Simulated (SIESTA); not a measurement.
**SnTe: 7 runs along one coordinate**

System: SnTe (Fm-3m, 2 atoms in the cell).
Method: Kohn-Sham DFT of a periodic cell, PBEsol, PseudoDojo 0.4 standard, converted to PSML, no spin polarisation (SIESTA 5.4.2).

The 7 runs differ only in the geometry, by an even scaling of the cell at fixed fractional positions. The structure derives from an entry of the Crystallography Open Database.

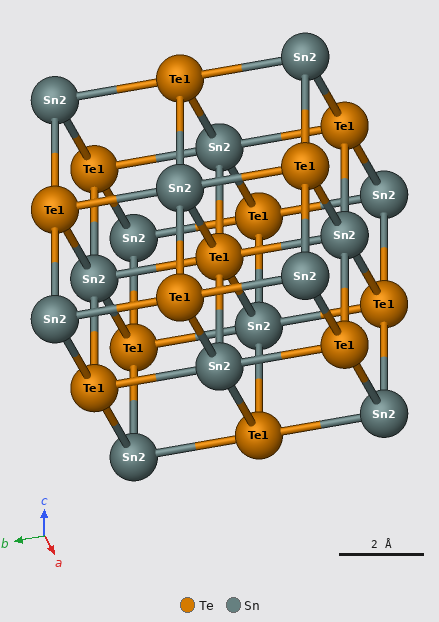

Figure 1. The structure of run 4 (ball-and-stick view of the cell 4 times as large as that of the calculation, set on its symmetry axes, seen at an oblique angle; atoms are numbered from 1 in the order of the input). An atom can appear more than once, as a periodic image.

## Input of run 4
```
SystemName                      SnTe
SystemLabel                     SnTe
NumberOfSpecies                 2
NumberOfAtoms                   2
%block ChemicalSpeciesLabel
  1  52 Te
  2  50 Sn
%endblock ChemicalSpeciesLabel

LatticeConstant                 1.0 Ang
%block LatticeVectors
     0.0000000000     3.1508500000     3.1508500000
     3.1508500000     0.0000000000     3.1508500000
     3.1508500000     3.1508500000     0.0000000000
%endblock LatticeVectors
AtomicCoordinatesFormat         Fractional
%block AtomicCoordinatesAndAtomicSpecies
     0.5000000000     0.5000000000     0.5000000000  1  Te
     0.0000000000     0.0000000000     0.0000000000  2  Sn
%endblock AtomicCoordinatesAndAtomicSpecies

%block kgrid.MonkhorstPack
    7   0   0  0.0
    0   7   0  0.0
    0   0   7  0.0
%endblock kgrid.MonkhorstPack
XC.Functional                   GGA
XC.Authors                      PBEsol
PAO.BasisSize                   DZP
PAO.EnergyShift                 0.003 Ry
Mesh.Cutoff                     500 Ry
OccupationFunction              FD
ElectronicTemperature           0.05 eV
MaxSCFIterations                120
SCF.MustConverge                false
SCF.Mixer.Method                Pulay
SCF.Mixer.Weight                0.25
SCF.Mixer.History               8
SCF.DM.Tolerance                5.0e-05
SCF.H.Tolerance                 1.0e-03 eV
WriteForces                     true
Charge.Mulliken                 end
Charge.Hirshfeld                end
Charge.Voronoi                  end
SaveRho                         true
SaveElectrostaticPotential      true
%block PAO.Basis
  Te 4
  n=5 0 2
    5.613 0.000
  n=5 1 2
    7.253 0.000
  n=4 2 2
    3.260 0.000
  n=5 2 1
    7.253
  Sn 4
  n=5 0 2
    6.406 0.000
  n=5 1 2
    8.599 0.000
  n=4 2 2
    3.767 0.000
  n=5 2 1
    8.599
%endblock PAO.Basis
```

Command:
```bash
siesta SnTe.fdf > SnTe.out 2>&1
```

Lattice vectors (Å) and fractional positions of run 4:
```
   0.000000    3.150850    3.150850
   3.150850    0.000000    3.150850
   3.150850    3.150850    0.000000
Te  0.500000  0.500000  0.500000
Sn  0.000000  0.000000  0.000000
```

Run 3 has the same physical settings and fractional positions; its lattice vectors (Å) are:
```
   0.000000    3.129703    3.129703
   3.129703    0.000000    3.129703
   3.129703    3.129703    0.000000
```

## Results, with one run withheld

```csv
run,volume per atom (Å³),"free energy per atom, from the lowest run given (meV)",pressure (GPa),gap on the mesh (eV)
1,29.404,22.67,3.90,0.63
2,30.030,10.93,2.56,0.68
3,30.656,?,?,?
4,31.281,0.00,0.32,0.70
5,31.907,0.67,−0.61,0.70
6,32.532,4.63,−1.42,0.70
7,33.158,11.63,−2.13,0.70
```

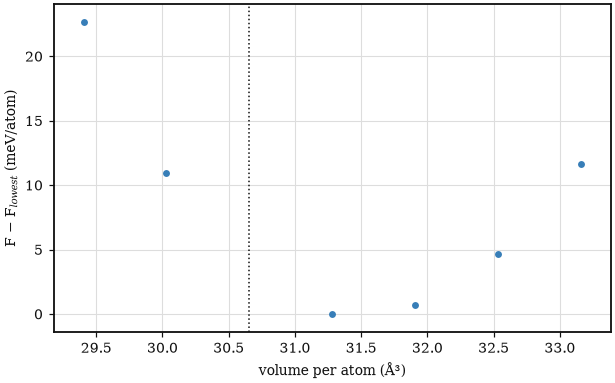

Figure 2. Free energy per atom of the runs given; the dotted line marks run 3.

Fit the runs given and predict run 3.

A cubic polynomial in V^(−2/3) (the Birch–Murnaghan form), fitted to the 6 runs given, misses them by at most 0.14 meV per atom. With x = V^(−2/3) − 0.10060 Å⁻², it reads F = 0.030794 + 747.03 x + 1.0331e+06 x² − 3.6769e+06 x³ (meV per atom). At run 3 it gives 3.43 meV per atom, and the run itself gives 3.27. The slope of the fit gives a pressure −dF/dV of 1.35 GPa there, and the run prints 1.38 GPa. The fit has its minimum at 31.510 Å³ per atom, where V d²F/dV² gives 47.1 GPa: the bulk modulus at this level, since symmetry fixes the shape and the positions. The gap on the mesh lies between 0.63 eV (run 1) and 0.71 eV (run 3); run 3 has 0.71 eV. These are gaps of this functional on this mesh, which can miss the band edges; they aren't the measured gap.

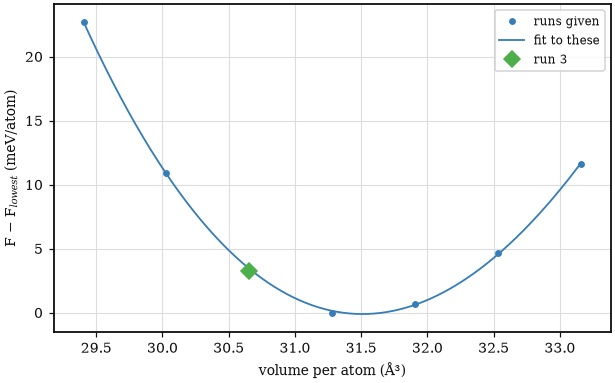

Figure 3. The fit and the withheld run.

## Some lines of the output (run 3)
```
[...]
outcell: Cell volume (Ang**3)        :     61.3111
stepf: Fermi-Dirac step function
siesta: Etot    =     -4987.931415
siesta: FreeEng =     -4987.931461
        iscf     Eharris(eV)        E_KS(eV)     FreeEng(eV)     dDmax    Ef(eV) dHmax(eV)
siesta: E_KS(eV) =            -4987.9950
siesta: E_KS - E_eggbox =     -4987.9950
siesta: Etot    =     -4987.994989
siesta: FreeEng =     -4987.995051
siesta:         Fermi =      -3.836278
siesta: Cell volume =         61.311121 Ang**3
    Orbital volume contribution        =           2.355251 eV
```

Notes: Points of doubt noted for this run: mulliken charges of long orbitals. With a small basis of atomic orbitals these values can differ much from converged plane-wave results.

Run times: 7 timed runs behind this (PBEsol single point; inputs of 2 atoms) needed 23 to 36 s of wall time each (median 24 s), on one thread of Intel Xeon 6975P-C (Granite Rapids). The hosts were shared, so the times are rough.
